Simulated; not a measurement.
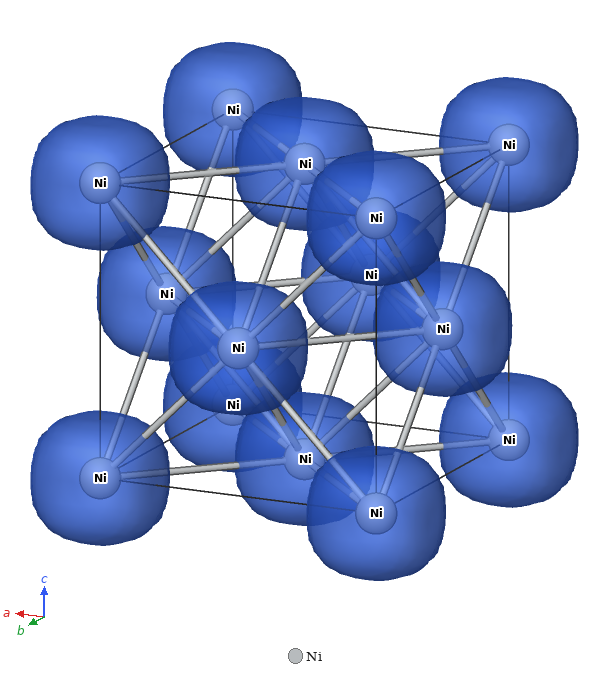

*Ni. Isosurface of the magnetisation density (up minus down) at +0.04 e/Å³ (blue), seen at an oblique angle. Sticks mark near contacts.*

Space group Fm-3m; spin-polarised.

These are results of DFT PBE, scalar-relativistic, plane waves, PAW, not measurements.

Question: Where is the spin, and how is it ordered?

Answer: The spin density sits on Ni: +0.7 μB (×4) in one cell of 4 atoms: parallel moments (a ferromagnetic arrangement) in this solution. The cell of the calculation (2 atoms) carries 1.3 μB of net spin moment.

The PBE single point behind this (2 atoms in its input) took 44 s on 2 threads of Intel Xeon at 2.7 GHz, with a peak memory of 0.95 GiB. The host was shared with other jobs. The program was a development build.
